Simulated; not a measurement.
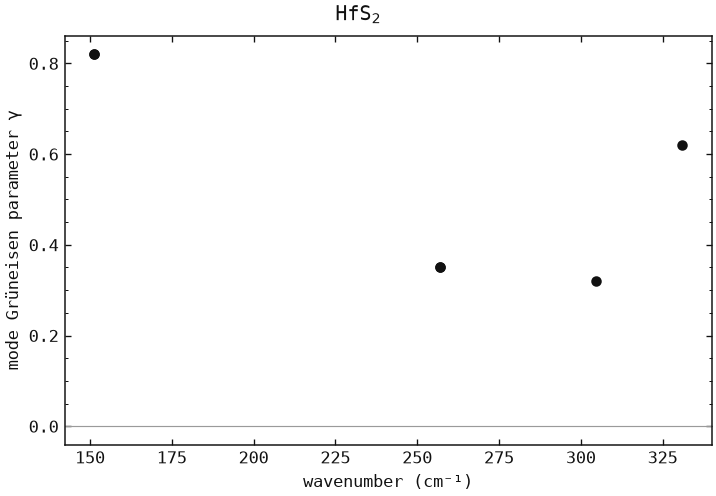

The plot gives the computed mode Grüneisen parameters against frequency for HfS₂, space group P-3m1 (No. 164).

Structure:
```
CELL_PARAMETERS angstrom
3.60559 0.00000 0.00000
-1.80279 3.12253 0.00000
0.00000 0.00000 5.76899
ATOMIC_POSITIONS crystal
Hf 0.00000 0.00000 0.00000
S 0.66667 0.33333 0.74754
S 0.33333 0.66667 0.25246
```

Computed with an electronic-structure code: mode Grüneisen parameters, minus d ln(frequency) over d ln(volume), from cells at 0.98 and 1.02 times the rest volume with shape and atoms relaxed, modes matched by rank; plane waves with PAW datasets, Γ-centred k mesh. Level: PBE with D3(BJ), no spin polarisation.

wave cutoff 420 eV; k mesh 12×12×6; occupations fixed; phonon method linear response; q mesh 1×1×1.

Question: What range do the mode Grüneisen parameters cover, and does any mode soften under pressure?

Answer: They run from 0.32 to 0.82; none is negative, so every mode shown stiffens under compression.

Time and hardware: 6 timed runs behind this took 9.2 s to 2.7 min of wall time each (median 82 s), on one thread of AMD EPYC 9R45 (Zen 5). The hosts were shared, so the times are rough. The program was a development build.
